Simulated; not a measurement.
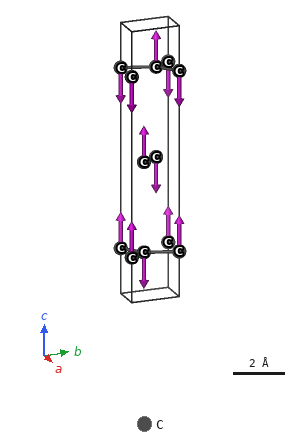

One vibrational mode of a crystal of C at the zone centre. Displacements are drawn as purple arrows; their common scale and sign are arbitrary. The picture is a ball-and-stick view of the conventional cell (3 times the calculation's cell), seen slightly off an axis. Lengths and directions refer to the drawn axes.

These are results of DFT PBEsol, scalar-relativistic, plane waves, PAW, not measurements.

Input
```yaml
crystal:
  lattice:
    - [1.2294456671, 0.7098207869, 3.6140286025]
    - [-1.2294456671, 0.7098207869, 3.6140286025]
    - [0.0, -1.4196415737, 3.6140286026]
  atoms:
    - { symbol: C, position: [0.8333592492, 0.8333592492, 0.8333592492] }
    - { symbol: C, position: [0.1666407508, 0.1666407508, 0.1666407508] }
basis:
  ecutwfc: 420
kpoints:
  mp_grid: { grid: [18, 18, 18] }
hamiltonian:
  xc: pbesol
scf:
  occupations: { method: fixed }
output:
  eigenvalues: true
phonons:
  method: dfpt
  dielectric: true
  rigid_motions: translations
  raman: true
  eigenvectors: true
```

Run as
```bash
dft run input.yaml --threads 1 --pin off --max-ram 4096MiB --backend cpu --events-out ev --progress --plain --runs-dir out
```

Frequencies are those without the non-analytic (LO–TO) term.

Question: What mode is this, and where does it lie in the spectrum?

Answer: This is the A₁g mode at 26.1 THz, the lowest optical level, Raman-active by symmetry. All motion is along c; atoms of one kind move against one another, with no net shift of their sublattice; the C–C bond lengths don't change to first order, so for these it is a bending, tilting or sliding motion.

Run time: a run of the PBEsol phonon calculation behind this needed 15 min on one thread of Arm Neoverse V1, with a peak memory of 2.9 GiB. The host was shared, and the program was a development build.
